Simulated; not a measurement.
System: Sr, space group Im-3m (No. 229).

Starting cell:
```xyz
1
Lattice="-2.4044 2.4044 2.4044 2.4044 -2.4044 2.4044 2.4044 2.4044 -2.4044" Properties=species:S:1:pos:R:3 pbc="T T T"
Sr    0.0000    0.0000    0.0000
```

Input of one of the runs behind the figure:
```
crystal:
  lattice:
    - [-2.4282304172, 2.4282304172, 2.4282304172]
    - [2.4282304172, -2.4282304172, 2.4282304172]
    - [2.4282304172, 2.4282304172, -2.4282304172]
  atoms:
    - { symbol: Sr, position: [0.0, 0.0, 0.0] }
basis:
  ecutwfc: 500
kpoints:
  mp_grid: { grid: [12, 12, 12] }
hamiltonian:
  xc: r2scan
scf:
  occupations: { method: gaussian, width: 0.1 }
output:
  forces: true
  stress: true
  eigenvalues: true
```

Run as:
```bash
dft run input.yaml --threads 1 --pin off --max-ram 2560MiB --backend cpu --events-out ev --progress --plain --runs-dir out
```

Computed with an electronic-structure code: third-order Birch-Murnaghan fit to density functional energies at scaled volumes of the given relaxed cell, shape and atoms relaxed at each volume (as far as symmetry leaves them free); energies count from the fitted minimum; plane waves with PAW datasets, Γ-centred k mesh. Level: r2SCAN, no spin polarisation.

- wave cutoff: 500 eV
- k mesh: 12×12×12
- occupations: Gaussian
- smearing width: 0.1 eV

The printed pressures vanish at a volume slightly off the minimum of the energy fit, as a finite basis (Pulay stress) and smearing make them.

Predict the energy above the minimum and pressure against volume. The volume takes the values 52.266, 53.934, 55.602, 57.270, 58.938 Å³/atom.

A third-order Birch–Murnaghan fit gives V0 = 55.43 Å³/atom, B0 = 10.2 GPa and B′ = 4.6. The energy above the minimum is 6.4 meV/atom at volume 52.266 Å³/atom and 6.3 meV/atom at 58.938 Å³/atom; the lowest computed point is at volume 55.602 Å³/atom (0.0 meV/atom), and no other minimum shows. The pressure falls from 0.73 GPa at volume 52.266 Å³/atom to −0.53 GPa at 58.938 Å³/atom, and changes sign near 55.7 Å³/atom. The solid is metallic at every point.

| volume (Å³/atom) | energy above the minimum (meV/atom) | pressure (GPa) |
| --- | --- | --- |
| 52.266 | 6.4 | 0.73 |
| 53.934 | 1.3 | 0.34 |
| 55.602 | 0.0 | 0.01 |
| 57.270 | 1.8 | −0.28 |
| 58.938 | 6.3 | −0.53 |

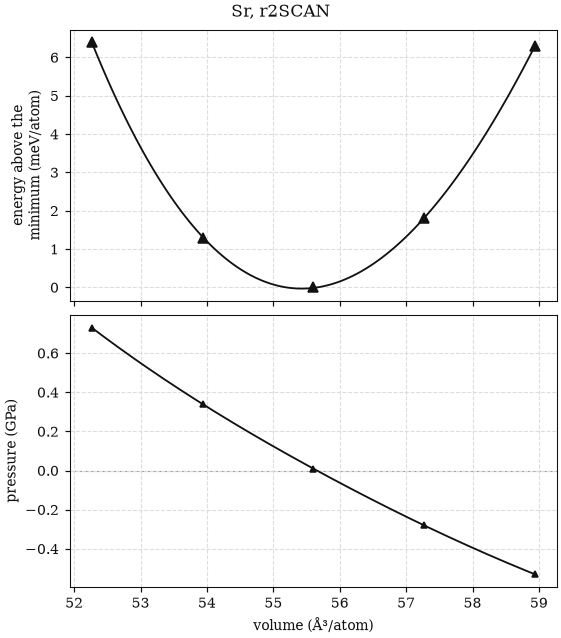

Wall times, where recorded: r2SCAN single point (4 runs), 5.5 to 6.5 s each; r2SCAN cell relaxation, 29 s. They ran on one thread of Arm Neoverse V1. Each time covers all that its run computed. The hosts were shared, so the times are rough. The program was a development build.
